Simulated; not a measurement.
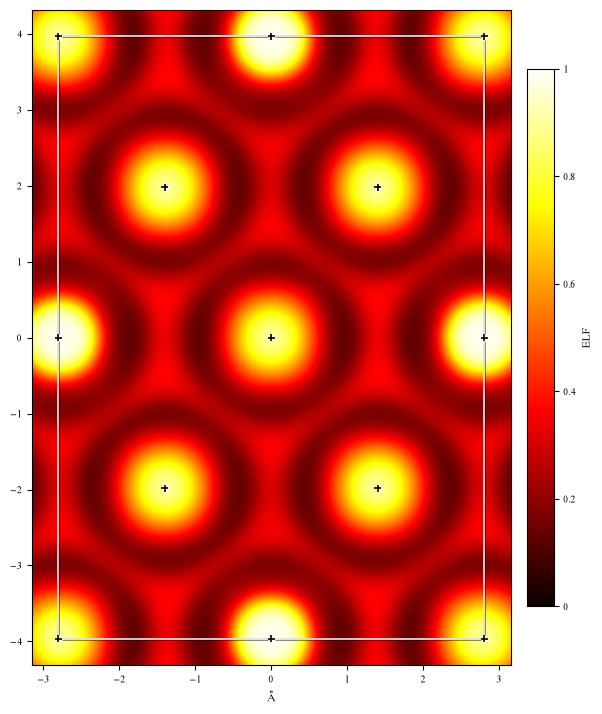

The electron localisation function on a plane through atoms (crosses mark nuclei in the plane).

Computed with DFT PBEsol, scalar-relativistic, plane waves, PAW.

Candidates:
A. Fe5Co3, a = 5.61 Å, b = 5.61 Å, c = 5.61 Å, α = 90.00°, β = 90.00°, γ = 90.00°. Space group Im-3m; a cell that goes back to a database of computed crystals (as listed there, or changed since), not necessarily the ambient phase; spin-polarised.
B. W, a = 5.03 Å, b = 5.03 Å, c = 5.03 Å, α = 90.00°, β = 90.00°, γ = 90.00°. Space group Pm-3n.
C. Te3As2, a = 14.14 Å, b = 4.03 Å, c = 9.74 Å, α = 90.00°, β = 96.13°, γ = 90.00°. Space group C2/m.

Which candidate gave the map?

Candidate A: Fe5Co3 on the (110) plane of the conventional cell, which holds Fe and Co. Fe–Fe (2.43 Å): the ELF is about 0.25 at the midpoint: no localised pair shows between them. Fe–Co (2.43 Å): the ELF is about 0.25 at the midpoint (no shared electron pair shows on this line).

Wall-clock times with 8 atoms in the input, where recorded: PBEsol cell relaxation, 32 s; PBEsol single point, 38 s. They ran on 2 threads of Arm Neoverse V2. This isn't a like-for-like benchmark. The hosts were shared with other jobs. The program was a development build.
